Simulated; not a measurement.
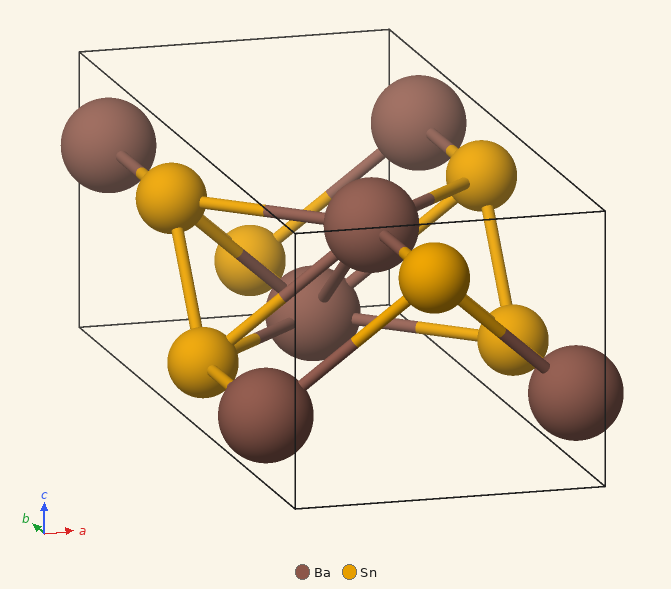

Ball-and-stick drawing of the structure, looking slightly off an axis. The edges of the conventional unit cell are marked. Cell: a = 5.27 Å, b = 12.49 Å, c = 4.63 Å, α = 90.00°, β = 90.00°, γ = 90.00°.

The structure comes from a structure as deposited in the Crystallography Open Database. Earlier steps of the study, as a rule a relaxation of our own, may have changed the cell and positions, so they can lie some per cent off the listed ones. It was the input of a calculation with the program.

> Caption:

Chemical formula BaSn. The structure has Cmcm (No. 63) symmetry and a base-centred orthorhombic lattice. With Z = 4, the cell contains 4 Ba, 4 Sn. The numbers of neighbours within bonding distance are Ba 9 and Sn 9.

Computational set-up: unnamed code, DFT PBEsol, scalar-relativistic, plane waves, PAW, a 420 eV plane-wave basis, k-points about 0.14 Å⁻¹ apart, Gaussian smearing of 0.1 eV, no spin polarisation.

> Is the electronic structure metallic or gapped?

No gap: in this calculation bands cross the Fermi level.

> How are the electrons shared out in a Bader analysis?

Ba +1.06 e; Sn -1.06 e.

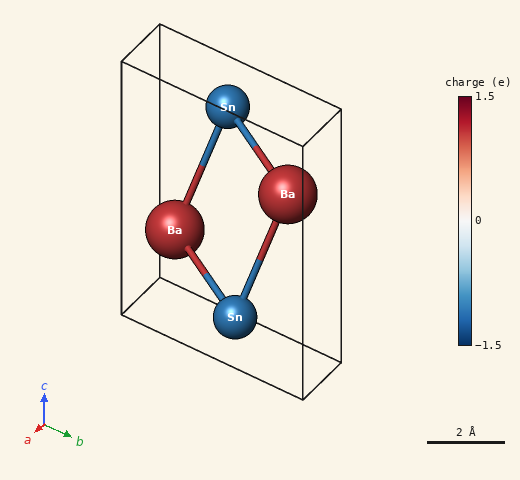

The atoms coloured by those charges. The run's cell of 4 atoms is drawn in a reduced setting, so axes and origin can differ from the first picture.

> Does this geometry sit at a stationary point of the energy?

Yes. All forces vanish to within 0.01 eV/Å. The pressure is 0.0 GPa, close to zero.

Time and hardware: the PBEsol single point behind this (4 atoms in its input) needed 66 s of wall time on one thread of AMD EPYC 9R45 (Zen 5), with a peak memory of 1.7 GiB. The command was `dft run input.yaml --threads 1 --pin off --max-ram 2560MiB --backend cpu --events-out ev --progress --plain --runs-dir out`. The host was shared, so the time is rough. The program was a development build.
